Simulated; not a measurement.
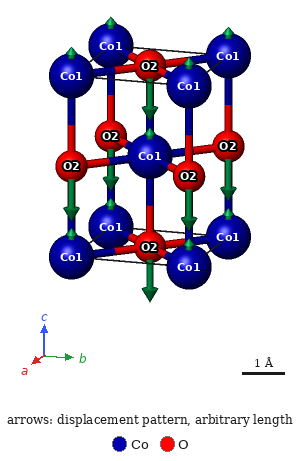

One vibrational mode of solid CoO at the zone centre. The green arrows are the displacements of the atoms (eigenvector over the root of the mass), of arbitrary overall length and sign. A ball-and-stick model of the conventional cell (2 times the calculation's cell), seen slightly off an axis. Lengths and directions refer to the drawn axes.

Level of theory: DFT PBE+U, scalar-relativistic, plane waves, PAW.

The input:
```yaml
crystal:
  lattice:
    - [-1.4988479151, 1.4988479151, 2.265371343]
    - [1.4988479151, -1.4988479151, 2.265371343]
    - [1.4988479151, 1.4988479151, -2.265371343]
  atoms:
    - { symbol: Co, position: [0.0, 0.0, 0.0], spin: 2.84 }
    - { symbol: O, position: [0.5, 0.5, 0.0], spin: 0.26 }
basis:
  ecutwfc: 420
kpoints:
  mp_grid: { grid: [16, 16, 16] }
hamiltonian:
  xc: pbe
  hubbard: { sites: [{ species: Co, l: d, u_eff: 3.32 }] }
scf:
  occupations: { method: gaussian, width: 0.01 }
output:
  eigenvalues: true
  populations: true
magnetization:
  spin_polarized: true
phonons:
  method: dfpt
  eigenvectors: true
```

Command:
```bash
dft run input.yaml --threads 1 --pin off --max-ram 3072MiB --backend cpu --events-out ev --progress --plain --runs-dir out
```

Frequencies are those without the non-analytic (LO–TO) term.

Describe the mode and give its frequency.

Answer. This is the A₂u mode at 137 cm⁻¹, the lowest optical level, infrared-active by symmetry. The O sublattice moves against the Co sublattice, along c; it stretches the Co–O bonds (2.27 Å); the kinetic energy is shared as O 79 %, Co 21 %.

A run of the PBE+U phonon calculation behind this took 9.5 min on one thread of Intel Xeon Platinum 8488C (Sapphire Rapids), with a peak memory of 1.8 GiB. The host was shared, so the time is rough. The program was a development build.
